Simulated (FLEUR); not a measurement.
# Pb: 5 runs along one coordinate

System: Pb (Fm-3m, 1 atom in the cell).
Method: Kohn-Sham DFT of a periodic cell, BH, all-electron, no spin polarisation (FLEUR MaX-R8.1 (later development tree)).

The 5 runs differ only in the geometry, by an even scaling of the cell at fixed fractional positions. The structure derives from an entry of the Crystallography Open Database.

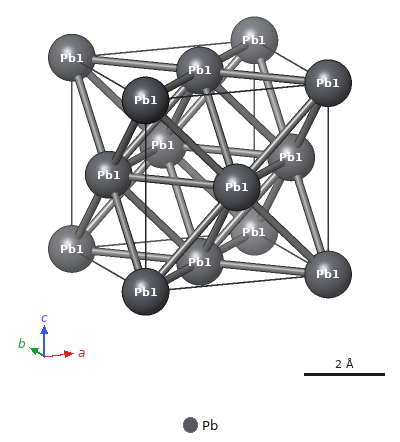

Figure 1. The structure of run 3 (ball-and-stick view of the cell 4 times as large as that of the calculation, set on its symmetry axes, seen slightly off an axis; atoms are numbered from 1 in the order of the input).

### Input of run 3
```
<?xml version="1.0" encoding="UTF-8" standalone="no"?>
<fleurInput fleurInputVersion="0.39">
   <comment>
      Pb                                                                                                  
   </comment>
   <calculationSetup>
      <cutoffs Kmax="3.8" Gmax="11.8" GmaxXC="11.8" numbands="0"/>
      <scfLoop itmax="60" minDistance="0.00001" maxIterBroyd="15" imix="Anderson" alpha="0.05" precondParam="0.0" spinf="2.0" sdNocoIR="T"/>
      <coreElectrons ctail="T" frcor="F" kcrel="0" coretail_lmax="0"/>
      <xcFunctional name="bh" relativisticCorrections="F"/>
      <magnetism jspins="1"/>
      <soc l_soc="F" theta="0.0" phi="0.0" spav="F"/>
      <expertModes spex="0" secvar="F"/>
      <geometryOptimization l_f="F" forcealpha="1.0" forcemix="BFGS" epsdisp="0.00001" epsforce="0.00001"/>
      <ldaU l_linMix="F" mixParam="0.05" spinf="1.0"/>
   </calculationSetup>
   <cell>
      <bzIntegration valenceElectrons="20.0" mode="hist" fermiSmearingEnergy="0.00183747">
         <kPointListSelection listName="default-1"/>
         <!-- k-points included here -->
         <xi:include xmlns:xi="http://www.w3.org/2001/XInclude" href="kpts.xml"> </xi:include>
      </bzIntegration>
      <!-- symmetry operations included here -->
      <xi:include xmlns:xi="http://www.w3.org/2001/XInclude" href="sym.xml"> </xi:include>
      <bulkLattice scale="1.0">
         <bravaisMatrix>
            <row-1>    0.0000000000000000     4.6771099529074922     4.6771099529074922</row-1>
            <row-2>    4.6771099529074922     0.0000000000000000     4.6771099529074922</row-2>
            <row-3>    4.6771099529074922     4.6771099529074922     0.0000000000000000</row-3>
         </bravaisMatrix>
      </bulkLattice>
   </cell>
   <atomSpecies>
      <species name="Lead (Pb)" element="Pb" atomicNumber="82">
         <mtSphere radius="2.66" gridPoints="879" logIncrement="0.015"/>
         <atomicCutoffs lmax="11" lnonsphr="8"/>
         <electronConfig flipSpins="F">
            <coreConfig>(1s1/2) (2s1/2) (2p1/2) (2p3/2) (3s1/2) (3p1/2) (3p3/2) (4s1/2) (3d3/2) (3d5/2) (4p1/2) (4p3/2) (4d3/2) (4d5/2) (4f5/2) (4f7/2) (5s1/2)</coreConfig>
            <valenceConfig>(5p1/2) (5p3/2) (6s1/2) (5d3/2) (5d5/2) (6p1/2) (6p3/2)</valenceConfig>
            <stateOccupation state="(6p1/2)" spinUp="0.333333" spinDown="0.333333"/>
            <stateOccupation state="(6p3/2)" spinUp="0.666667" spinDown="0.666667"/>
         </electronConfig>
         <energyParameters s="6" p="6" d="5" f="5"/>
         <lo type="SCLO" l="1" n="5" eDeriv="0"/>
         <lo type="SCLO" l="1" n="5" eDeriv="1"/>
         <lo type="SCLO" l="0" n="6" eDeriv="2"/>
         <lo type="SCLO" l="2" n="5" eDeriv="2"/>
         <lo type="SCLO" l="3" n="5" eDeriv="2"/>
      </species>
   </atomSpecies>
   <atomGroups>
      <atomGroup species="Lead (Pb)">
         <relPos label="                   1">.0000000000 .0000000000 .0000000000</relPos>
         <force calculate="T" relaxXYZ="TTT"/>
      </atomGroup>
   </atomGroups>
   <output dos="F" band="F" slice="F">
      <checks vchk="F" cdinf="F"/>
      <bandDOS minEnergy="-.5*Htr" maxEnergy="0.5*Htr" sigma="0.015" storeEVData="T"/>
      <vacuumDOS vacdos="F" integ="F" star="F" nstars="0" locx1="0.0" locy1="0.0" locx2="0.0" locy2="0.0" nstm="0" tworkf="0.0"/>
      <unfoldingBand unfoldBand="F" supercellX="1" supercellY="1" supercellZ="1"/>
      <plotting iplot="0" polar="F">
         <plot TwoD="T" vec1="  1.0  0.0  0.0" vec2="  0.0  1.0  0.0" vec3="  0.0  0.0  1.0" zero="  0.0  0.0  0.0" file="plot"/>
      </plotting>
      <chargeDensitySlicing numkpt="0" minEigenval="0.0" maxEigenval="0.0" nnne="0" pallst="F"/>
      <specialOutput eonly="F"/>
      <moessbauerParams electricFieldGradient="T" isomerShift="T" coreHyperfine="T" valenceHyperfine="T"/>
      <magneticCircularDichroism mcd="F" energyLo="-10.0" energyUp="0.0"/>
   </output>
  <!-- We include the file relax.xml here to enable relaxations (see documentation) -->
  <xi:include xmlns:xi="http://www.w3.org/2001/XInclude" href="relax.xml"> <xi:fallback/> </xi:include>
</fleurInput>
```

Run 4 has the same physical settings and fractional positions; its lattice vectors (Å) are:
```
   0.000000    2.507590    2.507590
   2.507590    0.000000    2.507590
   2.507590    2.507590    0.000000
```

### Results, with one run withheld

| run | volume per atom (Å³) | free energy per atom, from the lowest run given (meV) |
| --- | --- | --- |
| 1 | 28.503 | 0.00 |
| 2 | 29.110 | 0.67 |
| 3 | 30.323 | 14.10 |
| 4 | 31.535 | ? |
| 5 | 32.142 | 57.09 |

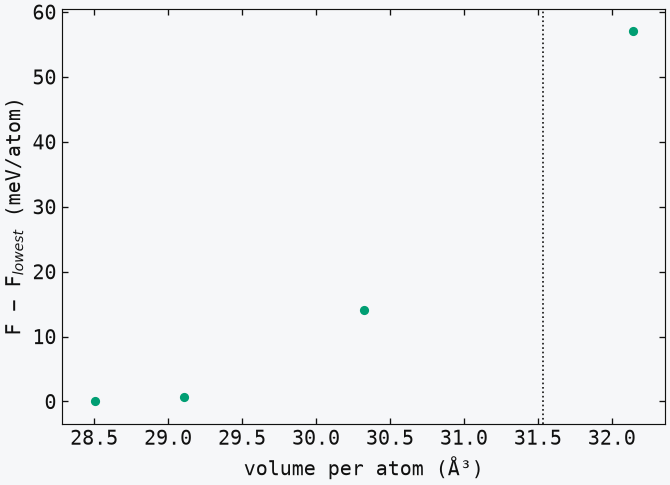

Figure 2. Free energy per atom of the runs given; the dotted line marks run 4.

Fit the runs given and predict run 4.

A quadratic polynomial in V^(−2/3) (the Birch–Murnaghan form), fitted to the 4 runs given, misses them by at most 0.14 meV per atom. With x = V^(−2/3) − 0.10365 Å⁻², it reads F = 8.691 − 5795.1 x + 9.39e+05 x² (meV per atom). At run 4 it gives 40.04 meV per atom, and the run itself gives 40.05. The fit has its minimum at 28.677 Å³ per atom, where V d²F/dV² gives 53.1 GPa: the bulk modulus at this level, since symmetry fixes the shape and the positions.

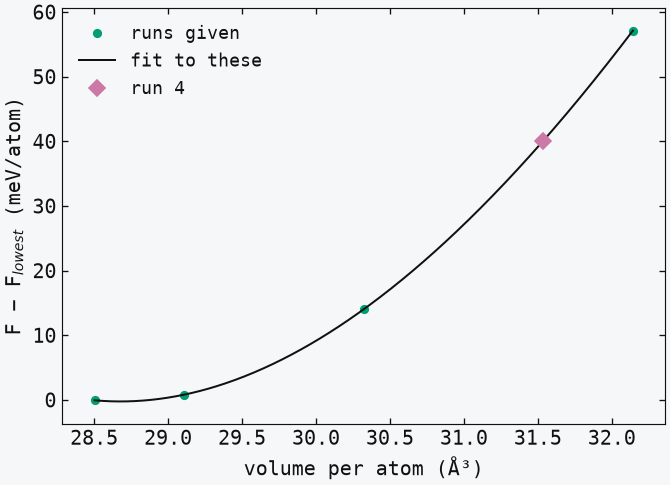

Figure 3. The fit and the withheld run.

### Output (run 4)
```
Welcome to FLEUR        (www.flapw.de)
      MaX-Release 8.1          (www.max-centre.eu)

 ========== k-point set info ==========
 Selected k-point list: default-1
 k-point list type: mesh
 9 x 9 x 9
 Number of k points: 35

 ------------Calculation Setup---------------------------
 Number of MPI-tasks      :            1
 Number of PE/node        :            1
 Number of OMP-threads    :            1
 Most efficient MPI parallelization for:
           1           5           7          35
 Additional eigenvalue parallelization possible
 Number of basis functions:          239
 Approximate size of matrices (H+S) per k-point:         0.001 GB
 --------------------------------------------------------

 Iteration:     1   Distance:      10.98369309 me/bohr^3

 Iteration:     2   Distance:      10.33669879 me/bohr^3

 Iteration:     3   Distance:       3.23125014 me/bohr^3

 Iteration:     4   Distance:       0.22938573 me/bohr^3

 Iteration:     5   Distance:       0.22626133 me/bohr^3

 Iteration:     6   Distance:       0.05027046 me/bohr^3

 Iteration:     7   Distance:       0.00252417 me/bohr^3

 Iteration:     8   Distance:       0.00224052 me/bohr^3

 Iteration:     9   Distance:       0.00015762 me/bohr^3

 Iteration:    10   Distance:       0.00003527 me/bohr^3

 Iteration:    11   Distance:       0.00002086 me/bohr^3

 Iteration:    12   Distance:       0.00000093 me/bohr^3

 ********************************************************************
 Run finished successfully
 Stop message:
   all done
 ********************************************************************
```

Notes: Spin–orbit coupling is left out, which matters for Pb.

Wall time of the runs: BH equation of state (4 runs), 6.5 to 7.7 s each; BH band structure, 8.6 s. They ran on one thread of Arm Neoverse V2. Launch command of the longest: `inpgen -f crystal.txt -profile fastHighL; fleur_MPI; fleur_MPI (bands)`. The times give a sense of scale, and aren't a controlled comparison. The hosts were shared, so the times are rough.
